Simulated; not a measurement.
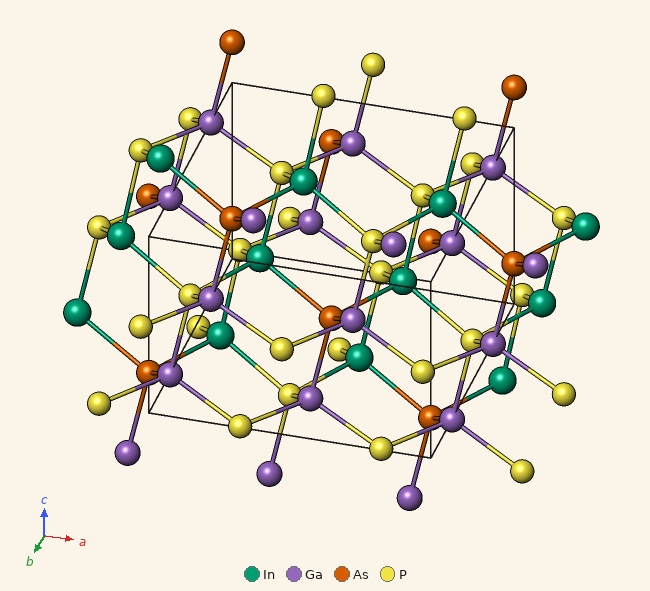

The crystal in a ball-and-stick representation, seen from a general direction. One conventional unit cell is framed, with atoms on its boundary repeated. Bonds that leave the box are completed with the atoms at their other ends.

In2Ga2AsP3, space group Cmm2 (No. 35), a = 8.04 Å, b = 8.07 Å, c = 5.74 Å, α = 90.00°, β = 90.00°, γ = 90.00°.

Calculation details: DFT PBEsol, scalar-relativistic, plane waves, PAW; cutoff 420 eV, k-points about 0.18 Å⁻¹ apart, Gaussian smearing of 0.1 eV, no spin polarisation.

Question: What is the electronic character?

Answer: A semiconductor at this level, with a gap of 0.57 eV on the k-mesh (the true edges may lie between mesh points, so the gap can be somewhat smaller).

The initial geometry was a structure listed in the Materials Project, with elements exchanged, so it need not be a known form of the compound. Atoms and cell were optimised with DFT PBEsol, scalar-relativistic, plane waves, PAW.

Run time: the PBEsol cell relaxation behind this (8 atoms in its input) needed 5.5 min (wall time) on one thread of Arm Neoverse V1, with a peak memory of 0.65 GiB. The host was shared, so the time is rough. The program was a development build.
